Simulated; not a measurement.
Geometry relaxation of Si$_{16}$C (charge −1) (part 1 of 3)

- system: Si$_{16}$C (defect cell, 17 atoms in the cell, total charge −1)
- method: DFT PBE, scalar-relativistic, plane waves, PAW, spin-polarised

The structure derives from an entry of the Crystallography Open Database. Figures and captions count atoms from 1; the log counts them from 0 in places.

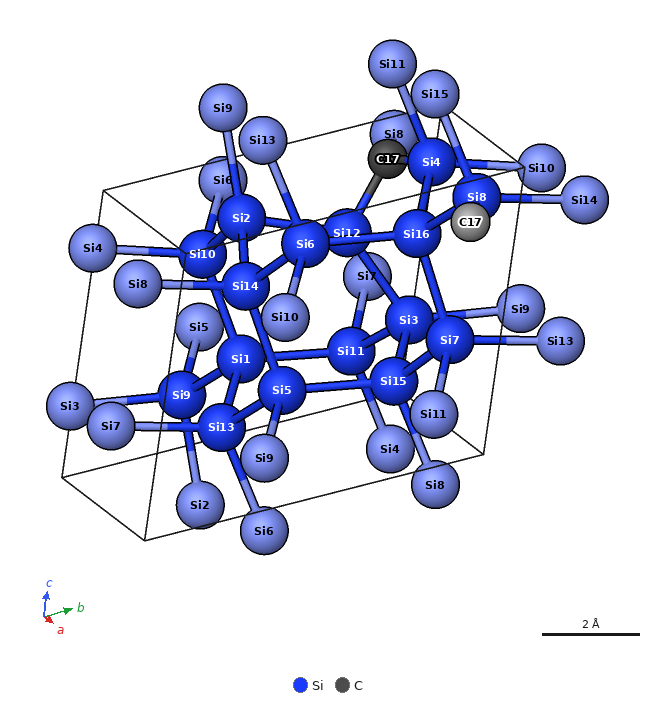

**Figure 1.** The starting structure (ball-and-stick view of the cell of the calculation, seen slightly off an axis; neighbours outside the cell are drawn fainter; atoms are numbered from 1 in the order of the input). Near neighbours in the crystal (not all of them lie inside the picture): Si has 4 Si at 2.27 to 2.54 Å; Si has 1 C at 1.81 to 1.84 Å and 3 Si at 2.29 to 2.54 Å; Si has 1 C at 1.75 Å and 2 Si at 2.27 to 2.30 Å; C has 3 Si at 1.75 to 1.84 Å.

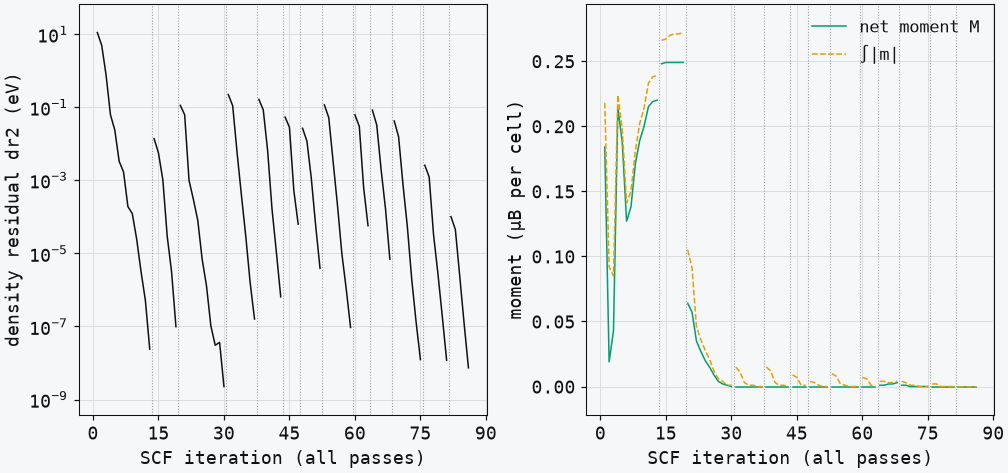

**Figure 2.** Convergence of the self-consistent field: density residual dr2 and magnetic moment against the SCF iteration. The dotted lines part the SCF passes of the relaxation: geometry steps, rejected trials and re-solves on a re-selected basis. The 13 passes take 4 to 13 iterations each, 86 in all. The net moment goes from 0.2 to 0.0 μB per cell, and ∫|m| falls to zero.

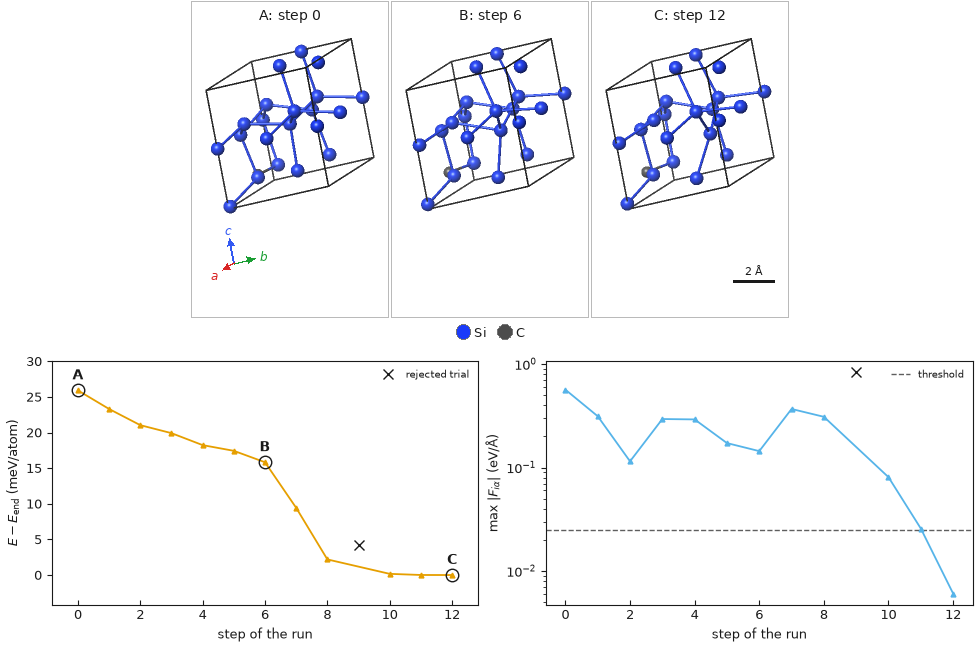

**Figure 3.** Frames of the relaxation (ball-and-stick view of the cell of the calculation (origin shifted), seen slightly off an axis) above the curves, on which the letters mark them (the first geometry is step 0 here and step 1 in the log).

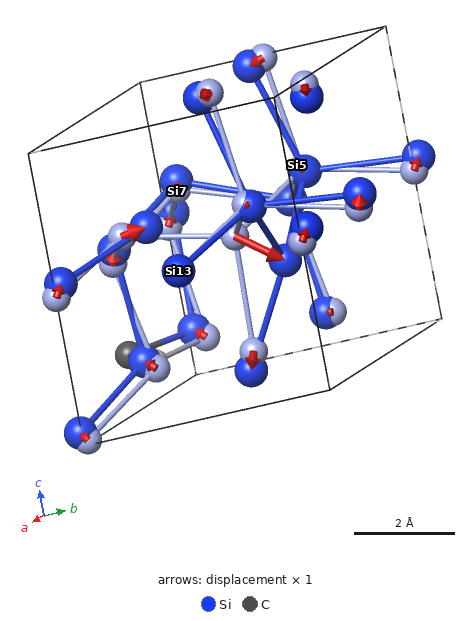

**Figure 4.** Start (faint) and end (solid) with the displacements as red arrows, at true length (ball-and-stick view of the cell of the calculation (origin shifted), seen slightly off an axis). Over 12 geometry steps the energy falls by 25.9 meV per atom. The largest force component goes from 0.57 to 0.0061 eV/Å. The line search rejected the trial step at point 9 (counted from 0) and went back. The atom that moves furthest is Si9 (1.14 Å). Largest moves by element: Si 1.14 Å, C 0.58 Å. The cell stays as it was. Among the contacts that change: Si9–C17 3.695 → 1.991 Å, Si3–Si9 2.368 → 2.955 Å, Si12–C17 1.746 → 1.879 Å, Si8–C17 1.812 → 1.924 Å. New near contacts form: Si9–C17 (3.70 → 1.99 Å). Among the angles that change: Si9–Si2–Si12 109.5° → 79.0°, Si11–Si3–Si12 98.8° → 80.0°, Si1–Si11–Si3 109.3° → 127.9°. (Atoms are counted from 1 in the order of the input.)

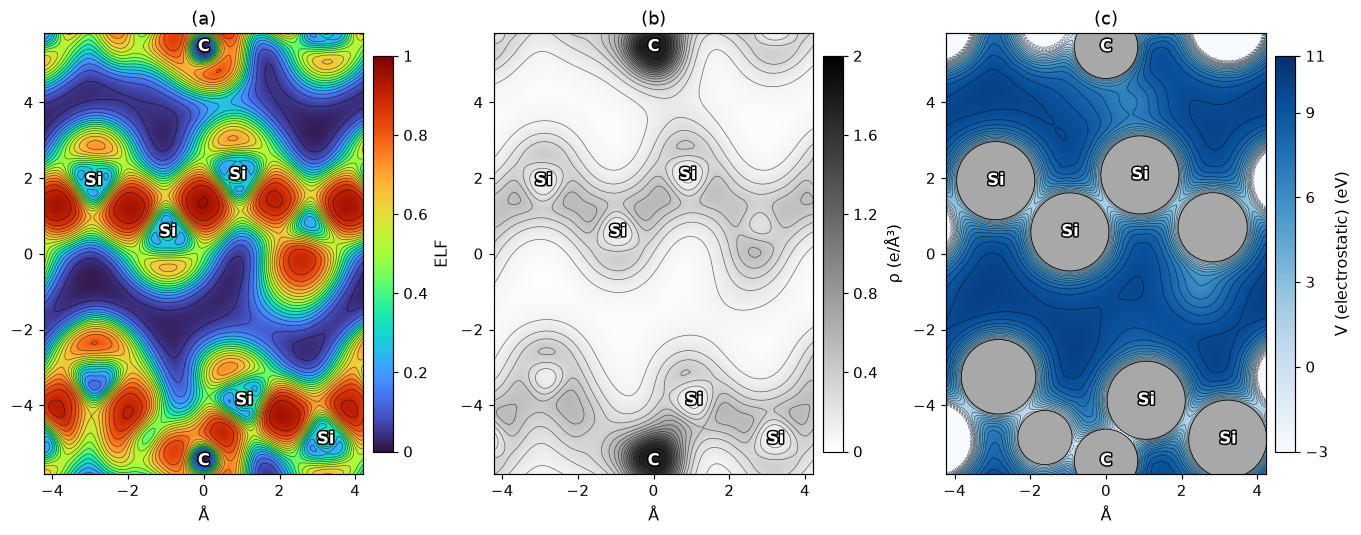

**Figure 5.** (a) ELF; (b) valence charge density (pseudo); (c) electrostatic potential energy of an electron on the (11̄0) plane of the calculation cell. Grey discs, where drawn, cover atomic cores. The plane passes through Si and C nuclei. Away from the nuclei the density in this plane falls to 0.02 e/Å³ at its lowest. Outside the cores the potential energy rises away from the atoms and is highest about 2.3 Å from the nearest atoms; outside the discs it spans about 12 eV, and its zero is arbitrary. The plotted fields are those of the smooth pseudo-waves, so they aren't physical inside the PAW spheres.

The input and output of the run follow.

The input:
```yaml
crystal:
  lattice:
    - [0.0, 5.4696766497, 5.4696766497]
    - [5.4696766497, 0.0, 5.4696766497]
    - [5.4696766497, 5.4696766497, 0.0]
  atoms:
    - { symbol: Si, position: [0.3663958355, 0.3931889033, 0.375869969] }
    - { symbol: Si, position: [0.3908092001, 0.3261730407, 0.8922645419] }
    - { symbol: Si, position: [0.3730964171, 0.8896774097, 0.3643001976] }
    - { symbol: Si, position: [0.3262377477, 0.901767607, 0.9004969411], spin: 0.091 }
    - { symbol: Si, position: [0.8646201118, 0.3931107803, 0.3762691205] }
    - { symbol: Si, position: [0.8580436649, 0.4021763012, 0.883206634], spin: 0.091 }
    - { symbol: Si, position: [0.8565605284, 0.8873046111, 0.4023094094], spin: 0.091 }
    - { symbol: Si, position: [0.8789826688, 0.9002266047, 0.8986248019], spin: 0.091 }
    - { symbol: Si, position: [0.2376145134, 0.2639957419, 0.2609007601] }
    - { symbol: Si, position: [0.2303613331, 0.2676557547, 0.7483332592], spin: 0.091 }
    - { symbol: Si, position: [0.2314652361, 0.7651285354, 0.2615475974], spin: 0.091 }
    - { symbol: Si, position: [0.304553488, 0.6805673219, 0.7153137807], spin: 0.091 }
    - { symbol: Si, position: [0.7399760972, 0.2589039701, 0.2598957514], spin: 0.091 }
    - { symbol: Si, position: [0.7492548969, 0.2677484866, 0.751261005], spin: 0.091 }
    - { symbol: Si, position: [0.7373380212, 0.7668321586, 0.2676678449], spin: 0.091 }
    - { symbol: Si, position: [0.7243330194, 0.7765905226, 0.7760420353] }
    - { symbol: C, position: [0.144390555, -0.1829511797, -0.1035346436], spin: 0.091 }
  host:
    lattice:
      - [0.0, 2.7348383248, 2.7348383248]
      - [2.7348383248, 0.0, 2.7348383248]
      - [2.7348383248, 2.7348383248, 0.0]
    atoms:
      - { symbol: Si, position: [0.75, 0.75, 0.75] }
      - { symbol: Si, position: [0.5, 0.5, 0.5] }
total_charge: -1
basis:
  ecutwfc: 420
  xc_grid: 2
kpoints:
  mp_grid: { grid: [2, 2, 2], shift: [0.0, 0.0, 0.0] }
hamiltonian:
  xc: pbe
scf:
  occupations: { method: gaussian, width: 0.01 }
output:
  forces: true
  stress: false
  eigenvalues: true
  populations: true
  charged_corrections:
    defect_position: [0.0, 0.0, 0.0]
    epsilon: [[12.9813, 0.0, 0.0], [0.0, 12.9813, 0.0], [0.0, 0.0, 12.9813]]
  write_density: true
  write_potential: true
  elf: true
  volumetric_format: npy
magnetization:
  spin_polarized: true
relax:
  adjacent_minimum: "off"
  f_tol: 0.025
  max_steps: 45
```

Launch command:
```bash
dft run input.yaml --threads 2 --pin off --max-ram 5120MiB --backend cpu --events-out ev --progress --plain --runs-dir out
```

The program's output:
```
Engine: dft, x86_64-unknown-linux-gnu
Pseudopotentials: kind: paw
Pseudopotential: Si, paw, valence charge 4, recommended cutoff 420 eV (normal), Si.paw
Pseudopotential: C, paw, valence charge 4, recommended cutoff 420 eV (normal), C.paw
Functional definition: PBE
  parameter kappa = 0.804
  parameter beta = 0.06672455060314922
  exchange = pbe_x(kappa = kappa, mu = beta*pi^2/3)
  correlation = pbe_c(beta = beta)
Crystal: 17 atoms, lattice volume = 327.277 Å³
Basis set: ecut = 420 eV, 6375 PW (Γ), exchange–correlation on 108×108×108 points (8 copies of the dense FFT grid, shifted against one another)
Bands: 53, of which v1, the nominal top of the filled ones, is band 35 counted from 1 (34 counted from 0)
Symmetry: 1 space group operations
Space group: P1 (ITA 1), of the structure as read, at distance tolerance 6.9e-5 Å
Magnetic group: BNS 1.1 (UNI 1), of the structure as read, at distance tolerance 6.9e-5 Å
k-points: 8
Non-local potential: Si, projectors of the file, l = 0: 2, l = 1: 2, l = 2: 2
Non-local potential: C, projectors of the file, l = 0: 2, l = 1: 2, l = 2: 1
PAW form: soft (Blöchl's): semilocal exchange-correlation on the pseudo side does not see the compensation charge
PAW one-centre angular grid: Si, 110 points (default); XC on 64 Gauss nodes
PAW one-centre angular grid: C, 110 points (default); XC on 64 Gauss nodes
Initial density: superposition of atomic densities (chi_scale 0.1, normalization cell, long waves kept (reshape's long-wave potential 0.12 eV rms))
Starting moments: Σ|m| = 1.001 μB on 11 of 17 sites
Initial wavefunctions: pseudopotential atomic-orbital guess
Functional: x = pbe(κ = 0.804, μ = 0.2195149727645171), c = pbe(β = 0.06672455060314922)
SCF iter   1: F=—  HF=-10414.760566 eV  |F-HF|=—  |Δ(HF+E_count)|=         —  Δρ=2.79e-2 (↑2.67e-2 ↓2.79e-2)  dr2=1.10e1  dr2_m=1.05e-2  M=0.184 μB ∫|m|=0.218 μB  β_m=0.30  ethr=3.10e-3  ⟨swp⟩=8.4  Hψ=4630  notcnv=0  defer=26
preconditioner: auto → Kerker (q_TF=auto, 2.105 Å⁻¹)  [metal: Δε(μ)=0.009 eV  Ē_g=8.373 eV  σ=0.010 eV  W_gap=0.47  n_scr=58 (ndim 8)  ℏωp=17.0 eV  f_vac=0.000  D(μ)=11.53/eV (n_scr^D=88)]
spin=Collinear: Kerker preconditioning applied to the charge; magnetization (m = ρ↑ − ρ↓) channel mixes plain (no charge-response kernel on spin).
SCF iter   2: F=—  HF=-10413.370579 eV  |F-HF|=—  |Δ(HF+E_count)|=    1.39e0  Δρ=1.92e-2 (↑1.84e-2 ↓1.92e-2)  dr2=4.88e0  dr2_m=7.02e-3  M=0.019 μB ∫|m|=0.092 μB  β_m=0.30  ethr=3.10e-3  ⟨swp⟩=2.4  Hψ=1580  notcnv=0  defer=111
preconditioner: auto → Resta (q_TF=auto, 2.105 Å⁻¹)  ε∞=5.2  [insulator: Δε(μ)=0.020 eV  Ē_g=8.289 eV  σ=0.010 eV  W_gap=0.85  n_scr=58 (ndim 8)  ℏωp=17.0 eV  f_vac=0.000  D(μ)=5.01/eV (n_scr^D=26)  ε∞_Penn≈5.2]
spin=Collinear: Resta preconditioning applied to the charge; magnetization (m = ρ↑ − ρ↓) channel mixes plain (no charge-response kernel on spin).
SCF iter   3: F=—  HF=-10412.351998 eV  |F-HF|=—  |Δ(HF+E_count)|=    1.02e0  Δρ=7.40e-3 (↑7.22e-3 ↓7.40e-3)  dr2=7.52e-1  dr2_m=3.31e-3  M=0.043 μB ∫|m|=0.085 μB  β_m=0.30  ethr=3.10e-3  ⟨swp⟩=2.4  Hψ=1358  notcnv=0  defer=111
SCF iter   4: F=—  HF=-10412.209064 eV  |F-HF|=—  |Δ(HF+E_count)|=   1.43e-1  Δρ=1.86e-3 (↑1.63e-3 ↓1.86e-3)  dr2=6.19e-2  dr2_m=1.15e-3  M=0.214 μB ∫|m|=0.224 μB  β_m=0.30  ethr=1.09e-3  ⟨swp⟩=2.9  Hψ=1462  notcnv=0  defer=186
SCF iter   5: F=—  HF=-10412.214392 eV  |F-HF|=—  |Δ(HF+E_count)|=   5.33e-3  Δρ=1.33e-3 (↑1.31e-3 ↓1.33e-3)  dr2=2.35e-2  dr2_m=6.61e-4  M=0.188 μB ∫|m|=0.198 μB  β_m=0.30  ethr=8.98e-5  ⟨swp⟩=2.0  Hψ=865  notcnv=0  defer=186
SCF iter   6: F=—  HF=-10412.225174 eV  |F-HF|=—  |Δ(HF+E_count)|=   1.08e-2  Δρ=6.26e-4 (↑5.84e-4 ↓6.26e-4)  dr2=3.28e-3  dr2_m=4.59e-4  M=0.127 μB ∫|m|=0.141 μB  β_m=0.30  ethr=3.41e-5  ⟨swp⟩=2.6  Hψ=1341  notcnv=0  defer=186
Mixer restart at iter 6: flushing history
spin-set hold released at iteration 6 (site moments contracting): the magnetisation degrees of freedom join the quasi-Newton model from the next iteration; the mixer history was flushed
SCF iter   7: F=—  HF=-10412.226093 eV  |F-HF|=—  |Δ(HF+E_count)|=   9.19e-4  Δρ=4.55e-4 (↑4.32e-4 ↓4.55e-4)  dr2=1.68e-3  dr2_m=2.28e-4  M=0.138 μB ∫|m|=0.150 μB  β_m=0.65  ethr=4.76e-6  ⟨swp⟩=1.0  Hψ=754  notcnv=0  defer=186
SCF iter   8: F=—  HF=-10412.227999 eV  |F-HF|=—  |Δ(HF+E_count)|=   1.91e-3  Δρ=1.16e-4 (↑1.16e-4 ↓1.08e-4)  dr2=1.90e-4  dr2_m=1.25e-5  M=0.171 μB ∫|m|=0.181 μB  β_m=0.82  ethr=2.43e-6  ⟨swp⟩=2.1  Hψ=1285  notcnv=0  defer=186
SCF iter   9: F=—  HF=-10412.228248 eV  |F-HF|=—  |Δ(HF+E_count)|=   2.49e-4  Δρ=8.33e-5 (↑8.24e-5 ↓8.33e-5)  dr2=1.23e-4  dr2_m=4.49e-6  M=0.189 μB ∫|m|=0.202 μB  β_m=0.74  ethr=2.75e-7  ⟨swp⟩=2.0  Hψ=1217  notcnv=0  defer=186
SCF iter  10: F=—  HF=-10412.228260 eV  |F-HF|=—  |Δ(HF+E_count)|=   1.16e-5  Δρ=4.74e-5 (↑4.74e-5 ↓4.39e-5)  dr2=2.48e-5  dr2_m=3.84e-6  M=0.200 μB ∫|m|=0.214 μB  β_m=0.87  ethr=1.78e-7  ⟨swp⟩=2.0  Hψ=1215  notcnv=0  defer=186
SCF iter  11: F=—  HF=-10412.228285 eV  |F-HF|=—  |Δ(HF+E_count)|=   2.50e-5  Δρ=1.49e-5 (↑1.42e-5 ↓1.49e-5)  dr2=3.20e-6  dr2_m=3.30e-7  M=0.215 μB ∫|m|=0.233 μB  β_m=0.94  ethr=2.26e-8  ⟨swp⟩=22.9  Hψ=9491  notcnv=0
SCF iter  12: F=—  HF=-10412.228288 eV  |F-HF|=—  |Δ(HF+E_count)|=   3.28e-6  Δρ=4.99e-6 (↑4.99e-6 ↓4.99e-6)  dr2=5.17e-7  dr2_m=2.77e-8  M=0.219 μB ∫|m|=0.238 μB  β_m=0.97  ethr=4.64e-9  ⟨swp⟩=12.3  Hψ=6330  notcnv=0
SCF iter  13: F=-10412.228288 eV  HF=-10412.228288 eV  |F-HF|=4.34e-9  |Δ(HF+E_count)|=   2.46e-7  Δρ=1.09e-6 (↑1.09e-6 ↓9.01e-7)  dr2=2.40e-8  dr2_m=5.59e-10  M=0.220 μB ∫|m|=0.239 μB  ethr=7.50e-10  ⟨swp⟩=10.1  Hψ=5445  notcnv=0
SCF 1 converged in 13 iterations: F = -10412.228288 eV  dr2 = 2.40e-8
  greatest PAW one-centre occupation: 0.675 electrons in one spin orbital (limit 2), on the Si atom at site 11 (counted from 0), in its partial waves of l = 0
relax step   1: F+E_penalty+E_count = -10412.22828835 eV  Δ(F+E_penalty+E_count) = +0.000e0 eV  max|allowed force component| = 5.654e-1 eV/Å  Δτ_max = 0.0000 Å  (13 SCF iters, dr2 threshold 1.56e-5 eV, accepted)
Initial density: handed on by an earlier stage of this run
Starting moments: Σ|m| = 1.001 μB on 11 of 17 sites; this step starts from the density that it was given
Initial wavefunctions: those handed on with the density
iter 1 solved again at ethr=1.89e-5 eV; its pass at ethr=3.10e-3 eV (dr2=1.30e-2 eV) is discarded
```

Time and hardware: the PBE relaxation behind this (17 atoms in its input) took 2.9 min on 2 threads of Intel Xeon at 2.7 GHz, with a peak memory of 0.8 GiB. The machine was shared with other jobs. The program was a development build.
